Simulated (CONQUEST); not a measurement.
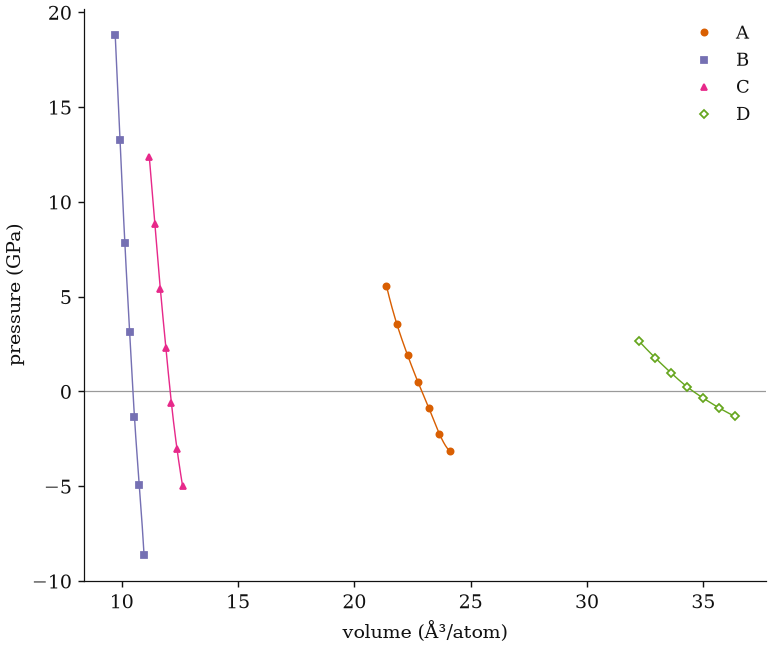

The plot gives the computed pressure against volume, with one curve for each compound, for AgI, GaAs, SiC and ZnO (all in space group P6_3mc (No. 186)). The labels are replaced by letters.

Method: DFT in numerical atomic orbitals with pseudopotentials, no spin polarisation; energies at scaled volumes of the given cell, shape and fractions fixed, counted from the fit's minimum, third-order Birch-Murnaghan fit (CONQUEST 1.3). Level: PBEsol.

- occupations: Fermi–Dirac
- smearing width: 0.05 eV
- potentials: PseudoDojo NC PBEsol

Which letter stands for which compound?

Answer. A: GaAs; B: SiC; C: ZnO; D: AgI.

Note: the atomic fractions, and in a volume scan the shape, are frozen while scaling, which makes layered, chain and framework solids too stiff.

Timing: 4 timed runs behind this (PBEsol equation of state) took 6.1 to 12 min of wall time each, on one thread of various Intel Xeon processors. The hosts were shared with other jobs, which can slow a run.
